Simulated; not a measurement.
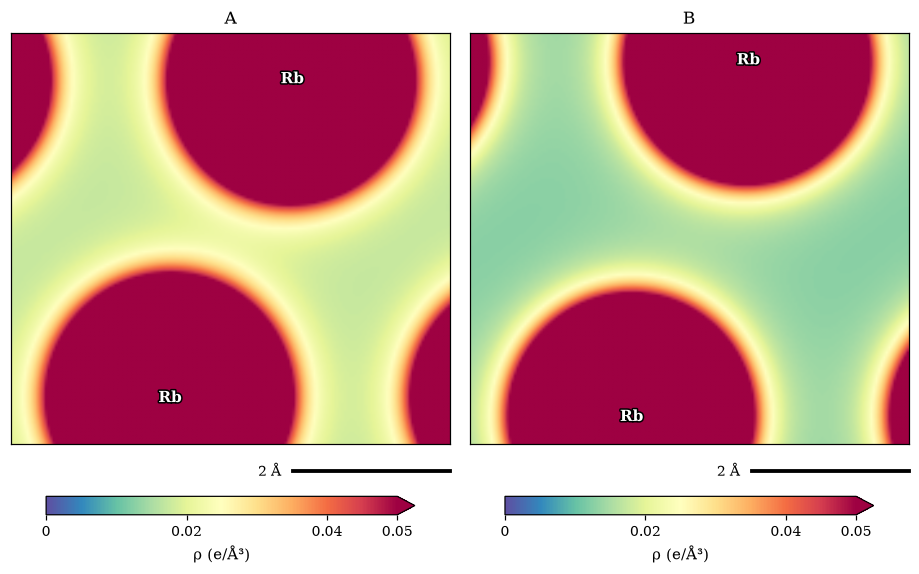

Rb. The valence charge density (pseudo) of two cells that differ in size and shape, on the (101̄) plane of each (indices in the axes of the calculation cell), at one length scale and on one colour scale; one has 70.0 and the other 86.6 Å³ an atom.

Method: DFT LDA, scalar-relativistic, plane waves, PAW.

In a PAW calculation such maps are meaningful between the atoms, not at the nuclei.

Which panel shows the smaller cell, and what does the compression change?

Answer. Panel A is the smaller cell, by 19 % in volume. From the larger cell to the smaller, the shortest Rb–Rb contact goes from 4.78 to 4.35 Å, and the density at its midpoint from 0.02 to 0.02 e/Å³; the pressure goes from −0.3 to 0.5 GPa.

Time and hardware: of two timed runs behind this (LDA single point), the shorter took 8.1 s of wall time and the longer 9.7 s, on one thread of Intel Xeon Platinum 8488C (Sapphire Rapids). The hosts were shared with other jobs. The program was a development build.
